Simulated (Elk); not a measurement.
Band-structure calculation, with input and output: SnO (part 2 of 2)

SnO (P4/nmm, 4 atoms in the cell); DFT, TB-mBJ exchange potential with LDA correlation, all-electron APW+lo, Dirac cores, scalar-relativistic bands, no spin polarisation (Elk 11.2.3 (patched build)); R·Gmax 8, 6×6×5 k-mesh. The structure derives from an entry of the Crystallography Open Database. It belongs to a series of runs on one base structure; here: TB-mBJ exchange potential.

Geometry of the input (Å; fractional positions):
```
3.8020  0.0000  0.0000
0.0000  3.8020  0.0000
0.0000  0.0000  4.8360
Sn 0.0000  0.5000  0.2385
Sn 0.5000  0.0000  0.7615
O  0.0000  0.0000  0.0000
O  0.5000  0.5000  0.0000
```

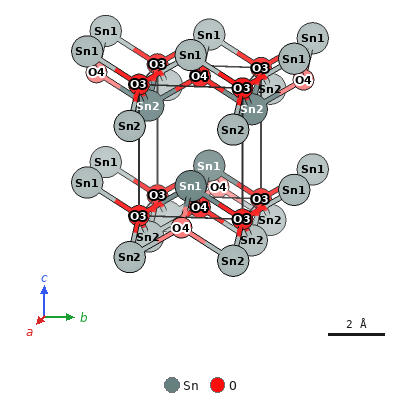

Fig. 1: The structure as given in the input (ball-and-stick view of the cell of the calculation, seen slightly off an axis; neighbours outside the cell are drawn fainter; atoms are numbered from 1 in the order of the input).

INFO.OUT, continued:
```
Energies :
 Fermi                       :    -0.88024171885326E-01
 sum of occupied eigenvalues :     -7754.9417872780
 electron kinetic            :      13243.081518790
 core electron kinetic       :      12705.467236016
 Coulomb                     :     -25544.546820069
 Coulomb potential           :     -20337.655359554
 nuclear-nuclear             :     -1252.3403444465
 electron-nuclear            :     -28267.573808245
 Hartree                     :      3975.3673326233
 Madelung                    :     -15375.719140292
 xc potential                :     -660.36794651455
 exchange                    :      0.0000000000000
 correlation                 :      0.0000000000000
 electron entropic           :    -0.19800653888297E-11
 total energy                :     -12301.465301278

Charges :
 core                        :    64.00000000
 valence                     :    52.00000000
 interstitial                :    5.622675555
 muffin-tins (core leakage)
  species : 1 (Sn)
   atom 1                    :    47.67407483     (  0.2990565209E-03)
   atom 2                    :    47.67407483     (  0.2990565209E-03)
  species : 2 (O)
   atom 1                    :    7.514587390     ( -0.2132084878E-06)
   atom 2                    :    7.514587390     ( -0.2132084878E-06)
 total in muffin-tins        :    110.3773244
 total calculated charge     :    115.9994306
 total charge                :    116.0000000
 error                       :   0.5694136729E-03

Tran-Blaha '09 constant c :    1.359092640

RMS change in Kohn-Sham potential (target) :    10022.77036     (  0.6000000000    )
Absolute change in total energy (target)   :    40.29993967     (  0.1000000000E-06)

[... loops left out ...]

┌──────────────────┐
│ Loop number : 28 │
└──────────────────┘

Energies :
 Fermi                       :     0.29021143388699
 sum of occupied eigenvalues :     -7549.5749036106
 electron kinetic            :      13174.437345803
 core electron kinetic       :      12675.383151236
 Coulomb                     :     -25334.728193571
 Coulomb potential           :     -20252.247277078
 nuclear-nuclear             :     -1252.3403444465
 electron-nuclear            :     -27935.436933200
 Hartree                     :      3853.0490840754
 Madelung                    :     -15208.604555032
 xc potential                :     -471.76497233503
 exchange                    :      0.0000000000000
 correlation                 :      0.0000000000000
 electron entropic           :    -0.15142552056750E-04
 total energy                :     -12160.290862911

Charges :
 core                        :    64.00000000
 valence                     :    52.00000000
 interstitial                :    7.276835867
 muffin-tins (core leakage)
  species : 1 (Sn)
   atom 1                    :    47.18043748     (  0.4352012979E-03)
   atom 2                    :    47.18043748     (  0.4352012979E-03)
  species : 2 (O)
   atom 1                    :    7.181144582     ( -0.1781291195E-06)
   atom 2                    :    7.181144582     ( -0.1781291195E-06)
 total in muffin-tins        :    108.7231641
 total calculated charge     :    115.9991088
 total charge                :    116.0000000
 error                       :   0.8911994813E-03

Tran-Blaha '09 constant c :    1.287480326

RMS change in Kohn-Sham potential (target) :   0.1262666143E-01 (  0.6000000000    )
Absolute change in total energy (target)   :   0.5000583769E-07 (  0.1000000000E-06)

Convergence targets achieved

┌──────────────────┐
│ Loop number : 29 │
└──────────────────┘

Energies :
 Fermi                       :     0.29021143271003
 sum of occupied eigenvalues :     -7549.5749036708
 electron kinetic            :      13174.437345813
 core electron kinetic       :      12675.383151198
 Coulomb                     :     -25334.728193566
 Coulomb potential           :     -20252.247277089
 nuclear-nuclear             :     -1252.3403444465
 electron-nuclear            :     -27935.436933175
 Hartree                     :      3853.0490840554
 Madelung                    :     -15208.604555022
 xc potential                :     -471.76497239446
 exchange                    :      0.0000000000000
 correlation                 :      0.0000000000000
 electron entropic           :    -0.15142543629629E-04
 total energy                :     -12160.290862896

Charges :
 core                        :    64.00000000
 valence                     :    52.00000000
 interstitial                :    7.276835824
 muffin-tins (core leakage)
  species : 1 (Sn)
   atom 1                    :    47.18043748     (  0.4352012992E-03)
   atom 2                    :    47.18043748     (  0.4352012992E-03)
  species : 2 (O)
   atom 1                    :    7.181144612     ( -0.1781290080E-06)
   atom 2                    :    7.181144612     ( -0.1781290080E-06)
 total in muffin-tins        :    108.7231642
 total calculated charge     :    115.9991088
 total charge                :    116.0000000
 error                       :   0.8911993752E-03

Tran-Blaha '09 constant c :    1.287480328

┌──────────────────────────────┐
│ Self-consistent loop stopped │
└──────────────────────────────┘

Warning : core states of species 1 leak from the muffin-tin :   0.4352012992E-03

Wrote STATE.OUT
```

File LINENGY.OUT:
```
Species : 1 (Sn), atom : 1
 APW functions :
  l = 0, energy derivative = 0 :   0.1500000000
  l = 1, energy derivative = 0 :   0.1500000000
  l = 2, energy derivative = 0 :   0.1500000000
  l = 3, energy derivative = 0 :   0.1500000000
  l = 4, energy derivative = 0 :   0.1500000000
  l = 5, energy derivative = 0 :   0.1500000000
  l = 6, energy derivative = 0 :   0.1500000000
  l = 7, energy derivative = 0 :   0.1500000000
  l = 8, energy derivative = 0 :   0.1500000000
  l = 9, energy derivative = 0 :   0.1500000000
  l = 10, energy derivative = 0 :   0.1500000000
 local-orbital functions :
  l.o. = 1, l = 0, energy derivative = 0 :   0.1500000000
  l.o. = 1, l = 0, energy derivative = 1 :   0.1500000000
  l.o. = 2, l = 1, energy derivative = 0 :   0.1500000000
  l.o. = 2, l = 1, energy derivative = 1 :   0.1500000000
  l.o. = 3, l = 2, energy derivative = 0 :   0.1500000000
  l.o. = 3, l = 2, energy derivative = 1 :   0.1500000000
  l.o. = 4, l = 1, energy derivative = 0 :   0.1500000000
  l.o. = 4, l = 1, energy derivative = 0 :   -2.909368989
  l.o. = 5, l = 2, energy derivative = 0 :   0.1500000000
  l.o. = 5, l = 2, energy derivative = 0 :  -0.5398413003

Species : 1 (Sn), atom : 2
 APW functions :
  l = 0, energy derivative = 0 :   0.1500000000
  l = 1, energy derivative = 0 :   0.1500000000
  l = 2, energy derivative = 0 :   0.1500000000
  l = 3, energy derivative = 0 :   0.1500000000
  l = 4, energy derivative = 0 :   0.1500000000
  l = 5, energy derivative = 0 :   0.1500000000
  l = 6, energy derivative = 0 :   0.1500000000
  l = 7, energy derivative = 0 :   0.1500000000
  l = 8, energy derivative = 0 :   0.1500000000
  l = 9, energy derivative = 0 :   0.1500000000
  l = 10, energy derivative = 0 :   0.1500000000
 local-orbital functions :
  l.o. = 1, l = 0, energy derivative = 0 :   0.1500000000
  l.o. = 1, l = 0, energy derivative = 1 :   0.1500000000
  l.o. = 2, l = 1, energy derivative = 0 :   0.1500000000
  l.o. = 2, l = 1, energy derivative = 1 :   0.1500000000
  l.o. = 3, l = 2, energy derivative = 0 :   0.1500000000
  l.o. = 3, l = 2, energy derivative = 1 :   0.1500000000
  l.o. = 4, l = 1, energy derivative = 0 :   0.1500000000
  l.o. = 4, l = 1, energy derivative = 0 :   -2.909368989
  l.o. = 5, l = 2, energy derivative = 0 :   0.1500000000
  l.o. = 5, l = 2, energy derivative = 0 :  -0.5398413003

Species : 2 (O), atom : 1
 APW functions :
  l = 0, energy derivative = 0 :   0.1500000000
  l = 1, energy derivative = 0 :   0.1500000000
  l = 2, energy derivative = 0 :   0.1500000000
  l = 3, energy derivative = 0 :   0.1500000000
  l = 4, energy derivative = 0 :   0.1500000000
  l = 5, energy derivative = 0 :   0.1500000000
  l = 6, energy derivative = 0 :   0.1500000000
  l = 7, energy derivative = 0 :   0.1500000000
  l = 8, energy derivative = 0 :   0.1500000000
  l = 9, energy derivative = 0 :   0.1500000000
  l = 10, energy derivative = 0 :   0.1500000000
 local-orbital functions :
  l.o. = 1, l = 0, energy derivative = 0 :   0.1500000000
  l.o. = 1, l = 0, energy derivative = 1 :   0.1500000000
  l.o. = 2, l = 1, energy derivative = 0 :   0.1500000000
  l.o. = 2, l = 1, energy derivative = 1 :   0.1500000000
  l.o. = 3, l = 0, energy derivative = 0 :   0.1500000000
  l.o. = 3, l = 0, energy derivative = 0 :  -0.2025006517
  l.o. = 4, l = 1, energy derivative = 0 :   0.1500000000
  l.o. = 4, l = 1, energy derivative = 1 :   0.1500000000
  l.o. = 4, l = 1, energy derivative = 2 :   0.1500000000

Species : 2 (O), atom : 2
 APW functions :
  l = 0, energy derivative = 0 :   0.1500000000
  l = 1, energy derivative = 0 :   0.1500000000
  l = 2, energy derivative = 0 :   0.1500000000
  l = 3, energy derivative = 0 :   0.1500000000
  l = 4, energy derivative = 0 :   0.1500000000
  l = 5, energy derivative = 0 :   0.1500000000
  l = 6, energy derivative = 0 :   0.1500000000
  l = 7, energy derivative = 0 :   0.1500000000
  l = 8, energy derivative = 0 :   0.1500000000
  l = 9, energy derivative = 0 :   0.1500000000
  l = 10, energy derivative = 0 :   0.1500000000
 local-orbital functions :
  l.o. = 1, l = 0, energy derivative = 0 :   0.1500000000
  l.o. = 1, l = 0, energy derivative = 1 :   0.1500000000
  l.o. = 2, l = 1, energy derivative = 0 :   0.1500000000
  l.o. = 2, l = 1, energy derivative = 1 :   0.1500000000
  l.o. = 3, l = 0, energy derivative = 0 :   0.1500000000
  l.o. = 3, l = 0, energy derivative = 0 :  -0.2025006517
  l.o. = 4, l = 1, energy derivative = 0 :   0.1500000000
  l.o. = 4, l = 1, energy derivative = 1 :   0.1500000000
  l.o. = 4, l = 1, energy derivative = 2 :   0.1500000000
```

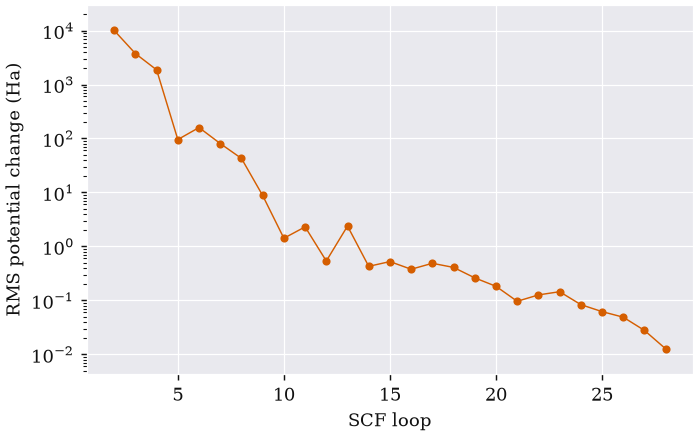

Fig. 2: Convergence of the self-consistent field: RMS potential change against the SCF loop. The residual comes down, with one marked jump up, by a factor of about 4, at step 13.

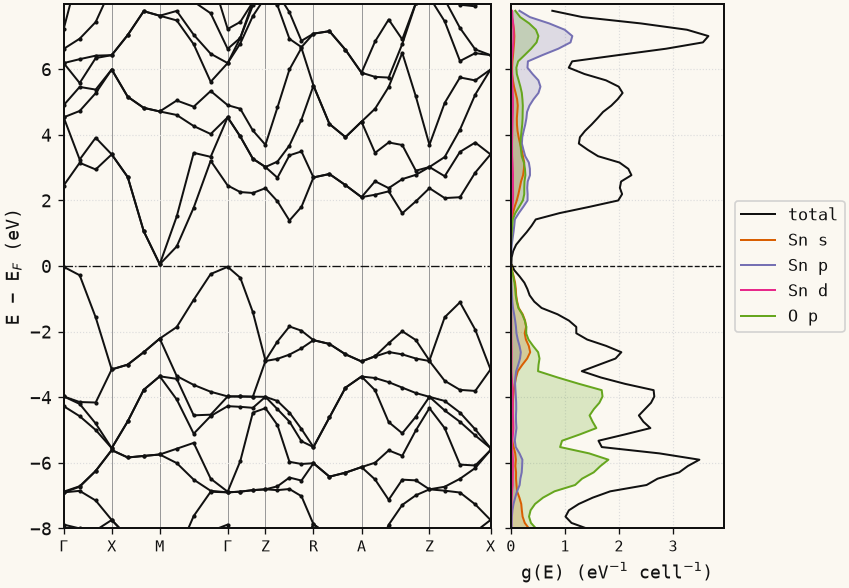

Fig. 3: Band structure along Γ–X–M–Γ–Z–R–A–Z–X and density of states (resolved by atom and angular momentum inside the muffin-tin spheres), with energies from the Fermi level.

Results in brief:

| quantity | value |
| --- | --- |
| outcome | converged |
| space group (tolerance 0.01 Å) | P4/nmm (129) |
| energy without exchange and correlation | −12160.290863 hartree |
| Fermi energy | 0.290211 hartree |
| wall time | 7.1 min |
| peak memory | 0.15 GiB |

Notes:

The program warns: core states of species 1 leak from the muffin-tin.

Hardware used: one thread of Arm Neoverse N1. The host was shared with other jobs.
